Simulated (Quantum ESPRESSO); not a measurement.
**NbAs: 7 runs along one coordinate**

System: NbAs (I4₁md, 4 atoms in the cell).
Method: Kohn-Sham DFT of a periodic cell, LDA, GBRV 1.5 LDA, no spin polarisation (Quantum ESPRESSO 7.5).

The 7 runs differ only in the geometry, by an even scaling of the cell at fixed fractional positions. The structure derives from an entry of the Crystallography Open Database.

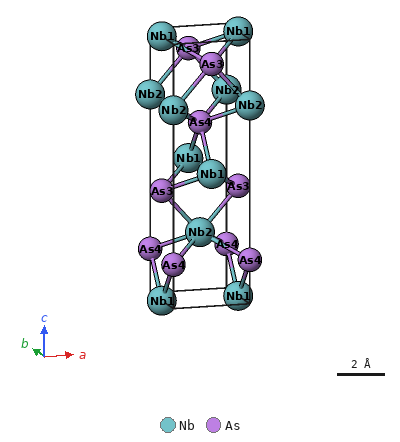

Figure 1. The structure of run 4 (ball-and-stick view of the cell 2 times as large as that of the calculation, set on its symmetry axes, seen slightly off an axis; atoms are numbered from 1 in the order of the input). An atom can appear more than once, as a periodic image.

**Input of run 4**
```
&CONTROL
  calculation = 'scf'
  prefix = 'pwscf'
  outdir = './tmp'
  pseudo_dir = './pseudo'
  tstress = .true.
  disk_io = 'nowf'
/
&SYSTEM
  ibrav = 0
  nat = 4
  ntyp = 2
  ecutwfc = 45
  ecutrho = 360
  nbnd = 26
  occupations = 'smearing'
  smearing = 'fd'
  degauss = 0.00367493
/
&ELECTRONS
  conv_thr = 8d-10
  electron_maxstep = 120
  mixing_beta = 0.5
/
ATOMIC_SPECIES
Nb    92.9064 nb_lda_v1.uspp.F.UPF
As    74.9216 as_lda_v1.uspp.F.UPF
CELL_PARAMETERS angstrom
  -1.7258500000    1.7258500000    5.8400000000
   1.7258500000   -1.7258500000    5.8400000000
   1.7258500000    1.7258500000   -5.8400000000
ATOMIC_POSITIONS crystal
Nb     0.5000000000    0.0000000000    0.5000000000
Nb     0.7500000000    0.7500000000    0.0000000000
As     0.9160000000    0.4160000000    0.5000000000
As     0.1660000000    0.1660000000    0.0000000000
K_POINTS automatic
11 11 11 0 0 0
```

Command:
```bash
OMP_NUM_THREADS=1 mpirun -n 2 pw.x -nk 2 -in pw.in > pw.out
```

Run 2 differs from it as follows:
```diff
-  -1.7258500000    1.7258500000    5.8400000000
-   1.7258500000   -1.7258500000    5.8400000000
-   1.7258500000    1.7258500000   -5.8400000000
+  -1.7025248434    1.7025248434    5.7610714056
+   1.7025248434   -1.7025248434    5.7610714056
+   1.7025248434    1.7025248434   -5.7610714056
```

**Results, with one run withheld**

```csv
run,volume per atom (Å³),"free energy per atom, from the lowest run given (meV)",pressure (GPa),gap on the mesh (eV)
1,16.351,11.71,6.80,0.03
2,16.699,?,?,?
3,17.047,0.00,−1.50,0.00
4,17.395,6.70,−5.01,0.00
5,17.743,20.60,−8.14,0.00
6,18.091,40.97,−10.94,0.00
7,18.438,67.08,−13.44,0.00
```

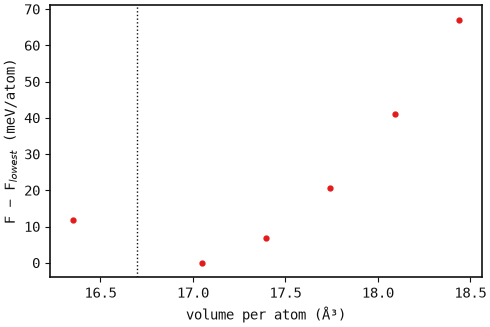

Figure 2. Free energy per atom of the runs given; the dotted line marks run 2.

Estimate the energy of run 2 from the others.

A cubic polynomial in V^(−2/3) (the Birch–Murnaghan form), fitted to the 6 runs given, misses them by at most 0.01 meV per atom. With x = V^(−2/3) − 0.14842 Å⁻², it reads F = 9.7651 − 6269.4 x + 9.5587e+05 x² + 1.0205e+06 x³ (meV per atom). At run 2 it gives 1.37 meV per atom, and the run itself gives 1.35. The slope of the fit gives a pressure −dF/dV of 2.62 GPa there, and the run prints 2.42 GPa. The two needn't agree exactly: the fit is approximate, and the printed stress carries an error of its own. The fit has its minimum at 16.928 Å³ per atom, where V d²F/dV² gives 187 GPa. Cell shape and fractional positions are held, so this is the stiffness under even scaling; the relaxed bulk modulus wasn't computed.

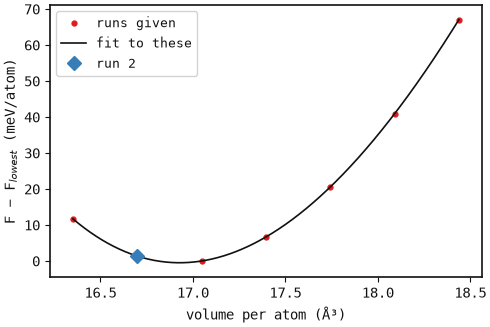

Figure 3. The fit and the withheld run.

**Some lines of the output (run 2)**
```
[...]
     number of k points=   126  Fermi-Dirac smearing, width (Ry)=  0.0037
     total energy              =    -315.88067224 Ry
     total energy              =    -315.99430426 Ry
     total energy              =    -316.01757849 Ry
     total energy              =    -316.01810606 Ry
     total energy              =    -316.01815085 Ry
     total energy              =    -316.01815588 Ry
     total energy              =    -316.01815592 Ry
     total energy              =    -316.01815593 Ry
     the Fermi energy is    14.8854 ev
!    total energy              =    -316.01815593 Ry
     The total energy is F=E-TS. E is the sum of the following terms:
     Computing stress (Cartesian axis) and pressure
          total   stress  (Ry/bohr**3)                   (kbar)     P=       24.15
```

Time and hardware: 7 timed runs behind this (LDA single point; inputs of 4 atoms) needed 86 to 97 s of wall time each (median 96 s), on 2 MPI ranks of Intel Xeon 6975P-C (Granite Rapids). The hosts were shared with other jobs.
